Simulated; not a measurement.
Consider La$_{2}$O$_{3}$.

```
La O
1.0
     3.93510    0.00000    0.00000
    -1.96755    3.40790    0.00000
     0.00000    0.00000    6.12623
La O
2 3
Direct
  0.66667 0.33333 0.75384
  0.33333 0.66667 0.24616
  0.66667 0.33333 0.35389
  0.33333 0.66667 0.64611
  0.00000 0.00000 0.00000
```

Space group P-3m1; a cell that goes back to a database of computed crystals (as listed there, or changed since), not necessarily the ambient phase; started from the database structure prototype, which need not be the ambient phase.

Level of theory: DFT, r2SCAN, plane waves, PAW.

What can the converged valence pseudo-density and electron localisation function tell about the bonding?

Answer. La–O (2.37 Å): ρ at the midpoint is about 0.5 e/Å³; the ELF is about 0.25 at the midpoint: a closed-shell, largely ionic contact.
La–O (2.45 Å): ρ at the midpoint is about 0.42 e/Å³; the ELF is about 0.25 at the midpoint (a largely ionic contact).
La–O (2.73 Å): ρ at the midpoint is about 0.24 e/Å³; the ELF is about 0.15 at the midpoint; a largely ionic contact.

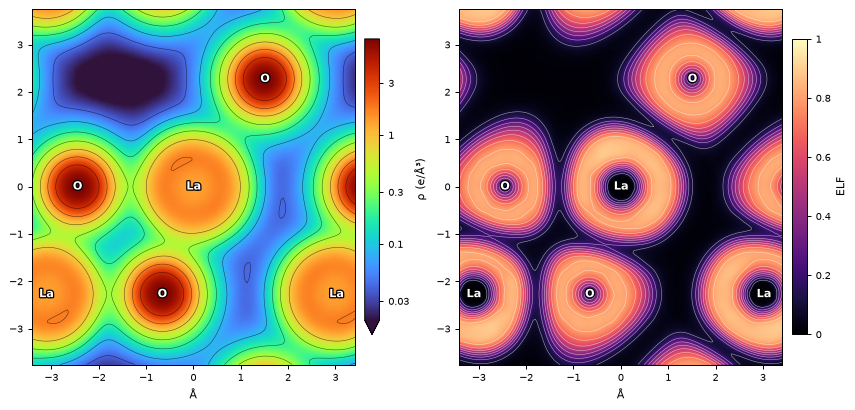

Computed valence pseudo-density and electron localisation function on the (110) plane of the conventional cell, in this order. 

Core electrons are frozen (PAW), and the valence fields are smoothed inside the atomic spheres.

The r2SCAN single point behind this (5 atoms in its input) needed 9.5 s of wall time on 2 threads of AMD EPYC 7R13 (Zen 3), with a peak memory of 0.76 GiB. Command: `dft run input.yaml --threads 2 --pin off --max-ram 29491MiB --backend cpu --events-out ev --progress --plain --runs-dir out`. The host was shared, so the time is rough. The program was a development build.
